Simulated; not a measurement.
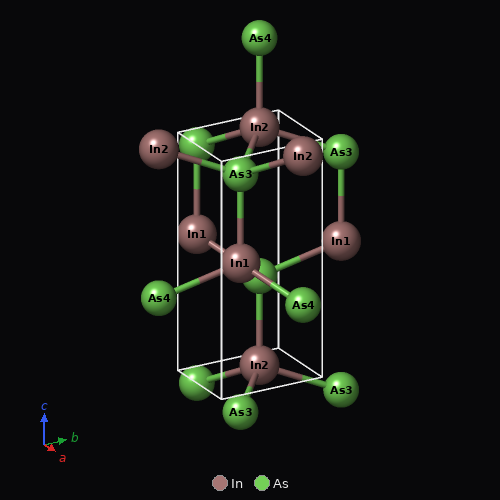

Two computed energy maps of cells of InAs. The picture above is the structure of the first map.

Map 1

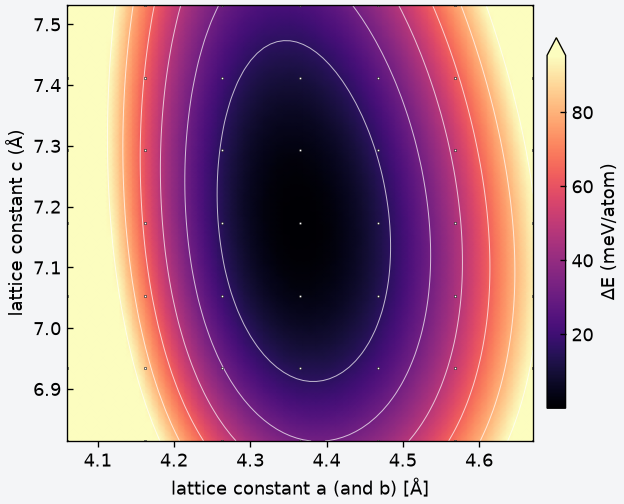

InAs (P6_3mc, No. 186; 4 atoms in the cell). The energy is mapped over the lattice constants a and c of the conventional cell. Coordinates scanned: (1) lattice constant a (and b); (2) lattice constant c. Nothing is relaxed (fractional coordinates fixed). The scan uses a 7 × 7 grid. Points are written as (first, second). All energies are given in meV/atom relative to the lowest grid point. 5 points of the grid have a gap on the k-mesh. This map comes from DFT PBE, scalar-relativistic, plane waves, PAW. Settings: cutoff 420 eV, k-mesh 12×12×6 in the order of the run's cell vectors, gaussian smearing 0.15 eV, no spin polarisation.

The picture shows a smooth colour map with a few white contour lines, dots at the grid points, one colour for all values above the top of the scale. Between grid points the surface is interpolated.

Map 2

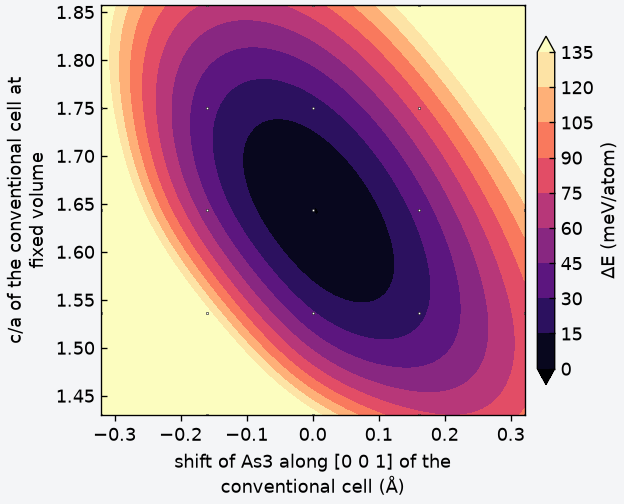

InAs (P6_3mc, No. 186; 4 atoms in the cell). 
- The energy is mapped over a free internal coordinate and the cell.
- First axis: shift of As3 along [0 0 1] of the conventional cell, Cartesian (0 0 1), its symmetry partners moved as symmetry demands (measured in the relaxed cell). Second axis: c/a of the conventional cell at fixed volume.
- Nothing is relaxed (all other coordinates fixed).
- The grid has 5 × 5 points.
- Points are written as (first, second).
- Energies are in meV/atom, from the lowest grid point.
- 5 points of the grid have a gap on the k-mesh.
- This map comes from an electronic-structure code, DFT PBE, scalar-relativistic, plane waves, PAW. Settings: cutoff 420 eV, k-mesh 12×12×6 in the order of the run's cell vectors, gaussian smearing 0.15 eV, no spin polarisation.

Drawn: filled contours, dots at the grid points, one colour for all values above the top of the scale. Between grid points the surface is interpolated.

What does each map show?

Answer. Map 1: The lowest grid point is at (4.365 Å, 7.173 Å). No other kind of well shows on this grid. The highest grid point, (4.060 Å, 6.814 Å), lies 211 meV/atom above the lowest. Round the minimum the valley is somewhat tilted: raising lattice constant a (and b) shifts the best value of lattice constant c downwards (coupling k₁₂/√(k₁₁k₂₂) about 0.2).
Map 2: The lowest grid point is at (0.00 Å, 1.643). It is the only kind of minimum in the scanned range. The highest grid point, (−0.32 Å, 1.430), lies 773 meV/atom above the lowest. Round the minimum the valley is strongly tilted: raising the first coordinate shifts the best value of the second coordinate downwards (coupling k₁₂/√(k₁₁k₂₂) about 0.6).

Maps 1, 2 start from a relaxed reference structure. Do they show a way to lower its energy?

Answer. No. In each of them the reference is the lowest point, within the accuracy of the grid, so it is stable against the distortions scanned (other distortions weren't tried).

PAW datasets: the set soft_1.

Of two timed runs behind this (inputs of 4 atoms), the shorter took 12 min of wall time and the longer 24 min, on 2 threads of Arm Neoverse N1. Launch command: `dft run input.yaml --threads 2 --pin off --max-ram 4096MiB --backend cpu --events-out ev --progress --plain --runs-dir out`. The hosts were shared with other jobs. The program was a development build.
